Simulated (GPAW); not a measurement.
System: zincblende AlAs, space group F-43m (No. 216), 2 atoms in the primitive cell.

```
As Al
1.0
     0.00000    2.83040    2.83040
     2.83040    0.00000    2.83040
     2.83040    2.83040    0.00000
As Al
1 1
Direct
  0.75000 0.75000 0.75000
  0.00000 0.00000 0.00000
```

Computed with GPAW 26.7.0: SOGGA, PAW data sets generated in the run's folder for this functional, spin-orbit coupling, no magnetisation, 8×8×8 k mesh, 600 eV cutoff.

What does the calculation give for the electronic structure? The path is Γ–X–W–K–Γ–L–U–W–L–K|U–X.

The bands leave a gap. The gap along this path is 1.21 eV and indirect, from the valence-band top at Γ to the conduction-band bottom at X; the smallest direct gap is 1.86 eV, at Γ. The valence-band top at Γ is fourfold; a twofold level follows 0.31 eV lower. The top valence band spans 3.0 eV and the lowest conduction band 2.9 eV. The direct gaps are 2.81 eV at L, 3.94 eV at K and 1.86 eV at Γ.

Spin-orbit coupling was added after a scalar SCF, so levels and gaps hold it while energy, forces, pressure and moments don't. This program's spin-orbit splittings come out too wide for heavy elements. LDA, GGA and most meta-GGA functionals understate gaps.

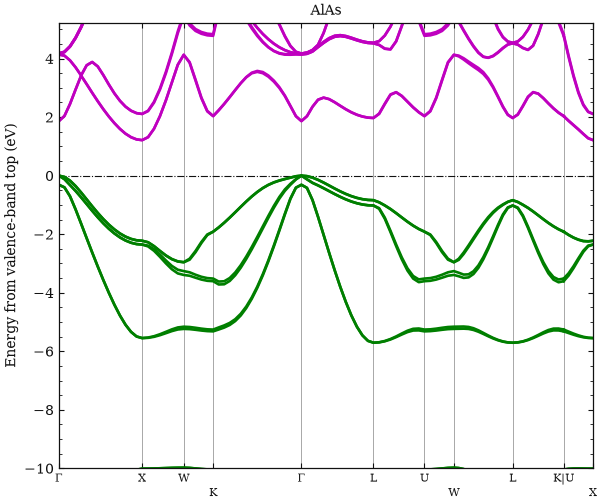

Band structure. Energies are counted from the top of the valence band.

The SOGGA band structure behind this (2 atoms in its input) took 30 s on one thread of Intel Xeon Platinum 8488C (Sapphire Rapids). The host was shared, so the time is rough.
